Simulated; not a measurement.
Mo: single-point calculation (part 2 of 2)

Mo (slab, 12 atoms in the cell); DFT PBE+D3(BJ), scalar-relativistic, plane waves, PAW, no spin polarisation; cutoff 420 eV, 4×4×1 k-mesh, Gaussian smearing of 0.1 eV. The structure derives from an entry of the Crystallography Open Database. It belongs to a series of runs on one base structure; here: the slab at its places in the relaxed adsorbed structure.

## Output, continued
```
  k-point 2: bands = ["-58.5998", "-58.5974", "-58.4661", "-58.4582", "-58.3147", "-58.2973", "-58.2825", "-58.2683", "-58.1852", "-58.1747", "-58.1696", "-58.1598", "-33.2660", "-33.2615", "-33.0924", "-33.0823", "-33.0166", "-33.0081", "-32.9494", "-32.9454", "-32.9105", "-32.9031", "-32.6456", "-32.6292", "-32.6235", "-32.5949", "-32.4233", "-32.4112", "-32.3993", "-32.3834", "-32.3384", "-32.3138", "-32.3075", "-32.2874", "-32.2806", "-32.2668", "-32.1487", "-32.1297", "-32.0823", "-32.0792", "-32.0403", "-32.0274", "-31.9997", "-31.9907", "-31.8102", "-31.8000", "-31.7869", "-31.7792", "-2.4679", "-2.4516", "-1.6928", "-1.6677", "-1.4436", "-1.4370", "-1.3852", "-1.3605", "-1.3131", "-1.2901", "-0.9450", "-0.9354", "-0.5582", "-0.5547", "-0.3455", "-0.3274", "-0.3066", "-0.2505", "0.0521", "0.0728", "0.2041", "0.2361", "0.4335", "0.4622", "1.1686", "1.2227", "1.2607", "1.3257", "1.3290", "1.3787", "1.5106", "1.6069", "1.9008", "1.9301", "1.9482", "1.9929", "2.8480", "2.8876", "2.9672", "3.0084", "3.1252", "3.1434", "3.3993", "3.4559", "3.7208", "3.7854", "3.9026", "3.9237", "4.1233", "4.2256", "4.2497", "4.3051", "4.3618"]
  k-point 9: bands = ["-58.5628", "-58.5568", "-58.5067", "-58.4932", "-58.2789", "-58.2478", "-58.2457", "-58.2282", "-58.2275", "-58.2152", "-58.2144", "-58.2009", "-33.0957", "-33.0835", "-33.0507", "-33.0144", "-32.9896", "-32.9465", "-32.7731", "-32.7626", "-32.7217", "-32.6953", "-32.6366", "-32.6250", "-32.4477", "-32.4408", "-32.4159", "-32.4067", "-32.3997", "-32.3946", "-32.3692", "-32.3505", "-32.3426", "-32.3268", "-32.3188", "-32.3087", "-32.3056", "-32.2858", "-32.1777", "-32.1685", "-32.1318", "-32.0766", "-32.0682", "-32.0441", "-32.0412", "-32.0245", "-31.9885", "-31.9427", "-2.0036", "-2.0017", "-1.5171", "-1.3903", "-1.1457", "-1.1151", "-0.9375", "-0.9329", "-0.7480", "-0.7371", "-0.4702", "-0.4200", "-0.4007", "-0.3230", "-0.0975", "-0.0568", "-0.0535", "-0.0139", "0.2589", "0.2826", "0.5329", "0.6225", "1.0990", "1.1232", "1.2484", "1.2700", "1.3475", "1.4044", "1.4415", "1.5557", "1.7258", "1.7562", "1.7850", "1.8039", "1.8344", "1.9023", "1.9390", "2.0440", "2.2500", "2.3505", "2.9159", "2.9257", "2.9830", "3.0301", "3.1458", "3.2693", "3.2885", "3.3677", "3.5448", "3.6017", "3.6165", "3.6861", "3.7519"]
```

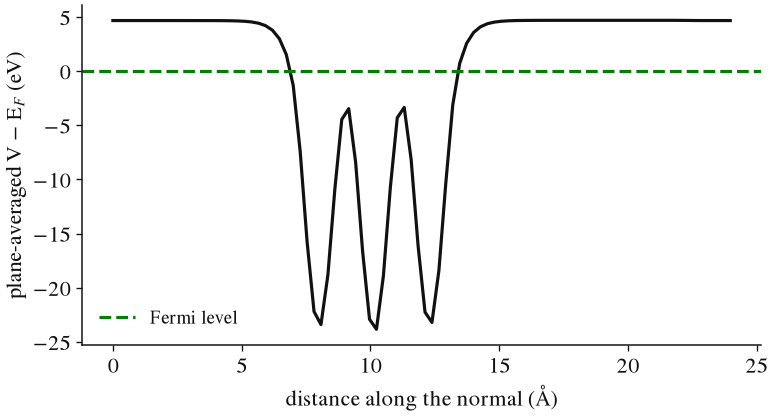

*Plane average of the electrostatic potential energy of an electron across the cell, from the Fermi level.*

The vacuum level lies 4.69 eV above the Fermi level on the upper side and 4.67 eV on the lower.

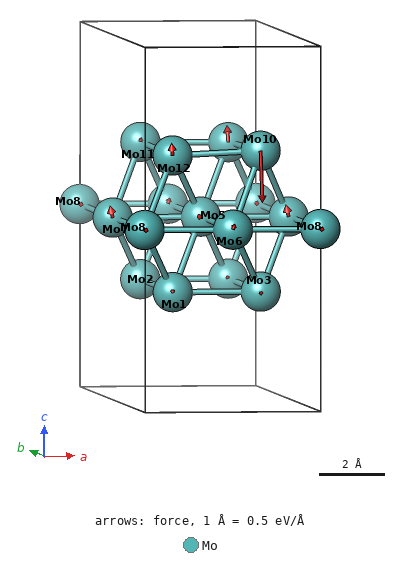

*Forces on the atoms as red arrows (ball-and-stick view of the cell of the calculation, with the vacuum cut short, seen slightly off an axis; atoms are numbered from 1 in the order of the input); the smallest are left out.*

The largest act on Mo10 (0.81 eV/Å); Mo9 (0.28 eV/Å). The geometry is not a stationary point of this energy.

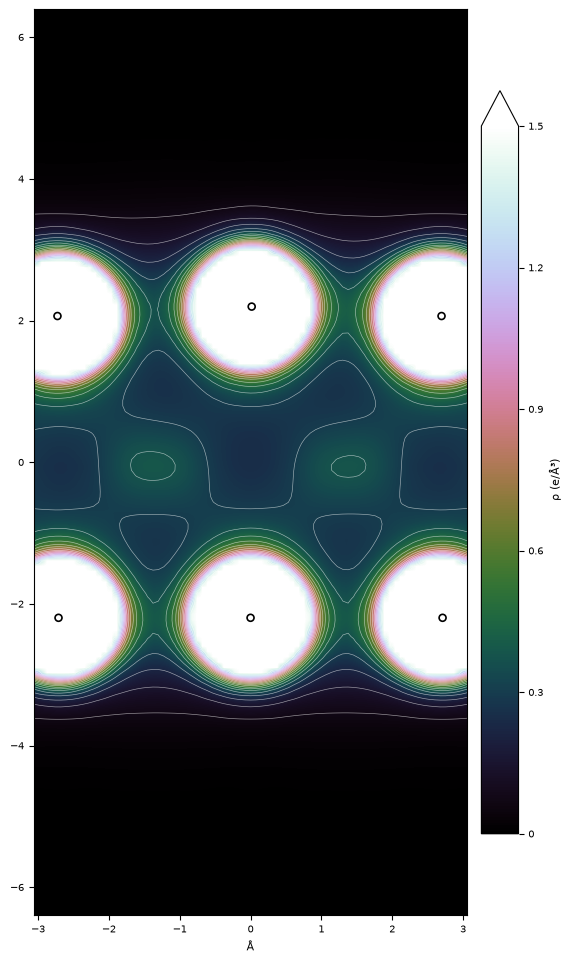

*Valence electron density on the (100) plane of the calculation cell, a cut from vacuum to vacuum. Circles mark the nuclei in the plane (Mo).*

Mo–Mo (2.68 Å): the density is about 0.42 e/Å³ at the midpoint. Mo–Mo (2.71 Å): the density is about 0.39 e/Å³ at the midpoint. The density dies away to nearly zero in the vacuum. The fields are those of the smooth PAW valence density.

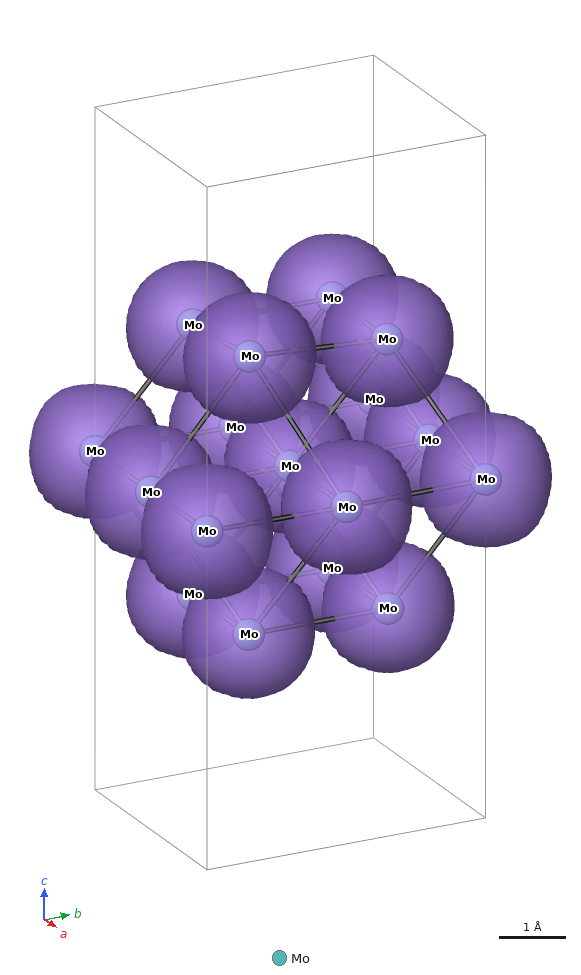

*Isosurface of the valence electron density at 0.6 e/Å³ (purple), seen slightly off an axis. Sticks mark near contacts.*

At this value the density breaks into separate islands; it holds about 75 % of the electrons treated as valence (semicore included). It is pinched off along the Mo–Mo (2.63 Å), Mo–Mo (2.68 Å) and Mo–Mo (2.72 Å) contacts. On the grid the lowest density along these lines, outside the cores, is 0.46 e/Å³ (Mo–Mo, 2.63 Å), 0.42 e/Å³ (Mo–Mo, 2.68 Å) and 0.37 e/Å³ (Mo–Mo, 2.72 Å).

The run was set up as follows.

## Input
```yaml
crystal:
  lattice:
    - [5.4216946106, 0.0, 0.0]
    - [-1.8072315369, 5.1116226996, 0.0]
    - [0.0, 0.0, 24.2451951124]
  atoms:
    - { symbol: Mo, position: [0.25, 0.25, 0.3299622858] }
    - { symbol: Mo, position: [0.25, 0.75, 0.3299622858] }
    - { symbol: Mo, position: [0.75, 0.25, 0.3299622858] }
    - { symbol: Mo, position: [0.75, 0.75, 0.3299622858] }
    - { symbol: Mo, position: [0.5012993555, 0.4977606723, 0.4185031827] }
    - { symbol: Mo, position: [0.4998608912, 9.26742e-05, 0.4183798131] }
    - { symbol: Mo, position: [0.0011450263, 0.5008780131, 0.4178609413] }
    - { symbol: Mo, position: [-0.0022586918, 0.0014119643, 0.4185645433] }
    - { symbol: Mo, position: [0.7494599711, 0.7470862728, 0.5056691884] }
    - { symbol: Mo, position: [0.7506588875, 0.2532014242, 0.5111616458] }
    - { symbol: Mo, position: [0.2508991581, 0.7507313144, 0.5066139451] }
    - { symbol: Mo, position: [0.2488668296, 0.2499978894, 0.5058688733] }
basis:
  ecutwfc: 420
kpoints:
  mp_grid: { grid: [4, 4, 1] }
hamiltonian:
  xc: pbe
  dispersion: d3bj
scf:
  occupations: { method: gaussian, width: 0.1 }
output:
  forces: true
  eigenvalues: true
  write_density: true
  volumetric_format: npy
efield:
  axis: 3
  dipole_correction: true
  ramp_width: 0.04
```

Command:
```bash
dft run input.yaml --threads 4 --pin off --max-ram 10240MiB --backend cpu --events-out ev --progress --plain --runs-dir out
```

## Results in brief

| quantity | value |
| --- | --- |
| outcome | converged |
| electrons treated | 168 |
| free energy | −59467.9512 eV |
| work function, top face | 4.69 eV |
| work function, bottom face | 4.67 eV |
| Fermi energy | 2.584 eV |
| gap on the k-point mesh | none (metallic) |
| work function (upper face) | 4.69 eV |
| largest force (length of the vector) | 0.813 eV/Å |
| hardware | 4 threads of Intel Xeon @ 2.50GHz (Skylake/Cascade Lake), 192 GiB of memory available, shared host |
| wall time | 18 s (CPU time 65 s) |
| peak memory | 1.7 GiB |
